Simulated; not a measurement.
SnF3

Input

```
crystal:
  lattice:
    - [0.0, 4.3103634206, 4.3103634206]
    - [4.3103634206, 0.0, 4.3103634206]
    - [4.3103634206, 4.3103634206, 0.0]
  atoms:
    - { symbol: Sn, position: [0.0, 0.0, 0.0] }
    - { symbol: Sn, position: [0.5, 0.5, 0.5] }
    - { symbol: F, position: [0.7293736369, 0.2706263631, 0.2706263631] }
    - { symbol: F, position: [0.2706263631, 0.7293736369, 0.2706263631] }
    - { symbol: F, position: [0.2706263631, 0.7293736369, 0.7293736369] }
    - { symbol: F, position: [0.7293736369, 0.2706263631, 0.7293736369] }
    - { symbol: F, position: [0.2706263631, 0.2706263631, 0.7293736369] }
    - { symbol: F, position: [0.7293736369, 0.7293736369, 0.2706263631] }
basis:
  ecutwfc: 420
kpoints:
  mp_grid: { grid: [6, 6, 6] }
hamiltonian:
  xc: pbe
scf:
  occupations: { method: gaussian, width: 0.02 }
output:
  forces: true
  stress: true
  eigenvalues: true
  write_density: true
  write_potential: true
  elf: true
  volumetric_format: npy
relax:
  adjacent_minimum: "off"
  f_tol: 0.01
  max_steps: 30
```

Run with:

```sh
dft run input.yaml --threads 1 --pin off --max-ram 2560MiB --backend cpu --events-out ev --progress --plain --runs-dir out
```

Below, planes, directions and counts refer to the conventional cell (a = 8.62 Å, b = 8.62 Å, c = 8.62 Å, α = 90.00°, β = 90.00°, γ = 90.00°).

The fields are those of the relaxed geometry.

Space group Fm-3m; a structure taken from a database or generated by program, which may or may not match a known phase; changed on purpose from its base cell (volume × 0.94, shape and atoms relaxed); computed pressure about 4 GPa in this cell.

Level of theory: DFT PBE, scalar-relativistic, plane waves, PAW.

The density is the valence pseudo-density of a PAW calculation; it isn't the true density close to the nuclei.

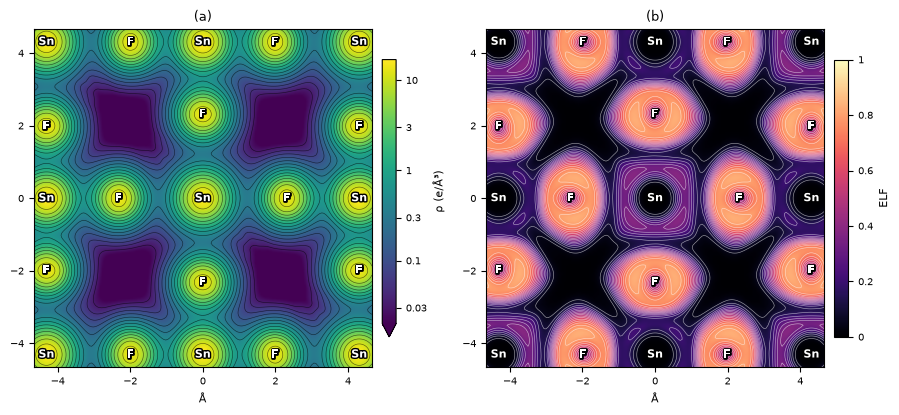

Figure 1. (a) valence pseudo-density; (b) electron localisation function on the (001) plane of the conventional cell.

### Describe what can be read from this map.

The section cuts through Sn and F sites.
Sn–F (1.99 Å): ρ at the midpoint is about 0.7 e/Å³; the ELF peaks at about 0.75 in the valence shell of F, 0.6 Å from its nucleus, and is about 0.20 at the midpoint; no localised pair shows between them.
Between the atoms the lowest density in this plane is 0.005 e/Å³.
The ELF also peaks beside F, away from the bonds: lone-pair regions.

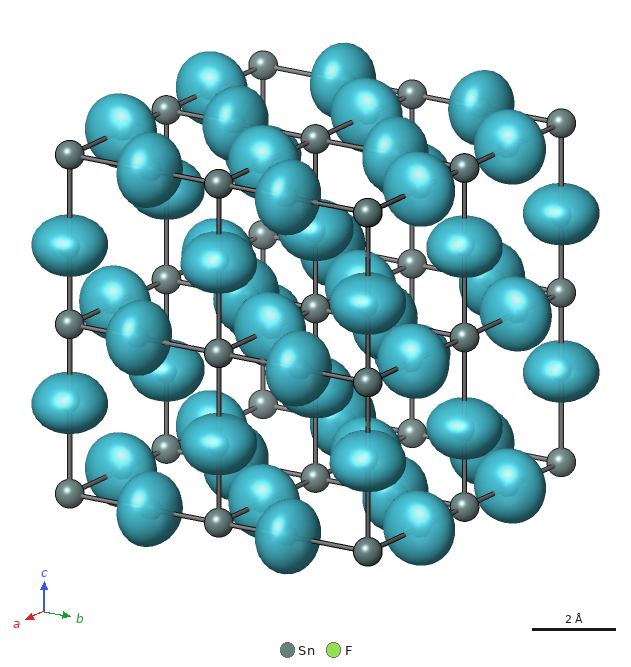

Figure 2. Isosurface of the electron localisation function at 0.65 (cyan), seen at an oblique angle. Only the valence region is drawn (cores and ρ < 0.01 e/Å³ removed). Sticks mark near contacts.

### Where are the electrons localised?

The ELF exceeds this value in 24 regions wrapped around F (the valence shell of each), counted in one cell of 32 atoms. Any copies at cell faces, edges or corners count once.

### Does the calculation give a band gap?

It is gapped, with a Kohn–Sham gap of 2.5 eV at the computed k-points, an upper bound to the gap of this method.

Run time: the PBE relaxation behind this (8 atoms in its input) took 14 s (wall time) on one thread of AMD EPYC 7R43 (Zen 3), with a peak memory of 0.5 GiB. The host was shared, and the program was a development build.
